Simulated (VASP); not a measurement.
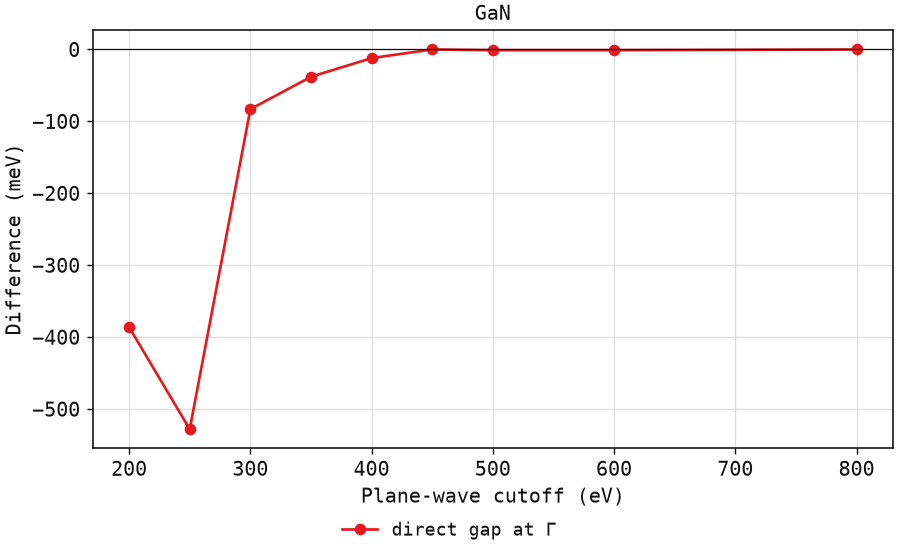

Gaps of GaN, space group P1 (No. 1), 2 atoms in the cell, atoms moved at random, drawn with an rms of 0.02 Å (a = 3.19 Å, b = 3.19 Å, c = 3.19 Å, α = 60.00°, β = 60.00°, γ = 60.00°) as the plane-wave cutoff is raised, all else fixed. The plot shows differences from the last run. Method: LDA, VASP PAW LDA potentials, release 64 (Ga, N), no spin polarisation, no spin-orbit coupling, 7×7×7 k mesh, Gaussian smearing of 0.02 eV (VASP).

Question: Which plane-wave cutoff is enough for 10 meV?

Answer: The direct gap at Γ starts −386 meV from the last run and stays within 10 meV of it from 450 eV on. The approach isn't monotonic.

| plane-wave cutoff | direct gap at Γ (eV) |
| --- | --- |
| 200 eV | 1.415 |
| 250 eV | 1.273 |
| 300 eV | 1.718 |
| 350 eV | 1.763 |
| 400 eV | 1.789 |
| 450 eV | 1.801 |
| 500 eV | 1.800 |
| 600 eV | 1.800 |
| 800 eV | 1.801 |

LDA, GGA and most meta-GGA functionals understate gaps. The cell is a database's computed one. The potentials hold the d shell of Ga in the core, which widens gaps.

Time and hardware: 8 timed runs behind this (LDA single point; inputs of 2 atoms) took 3.5 to 29 s of wall time each (median 9.2 s), on one MPI rank of Intel Xeon Platinum 8488C (Sapphire Rapids). Launch command: `mpirun -np 1 vasp_std > vasp.out`. The hosts were shared with other jobs.
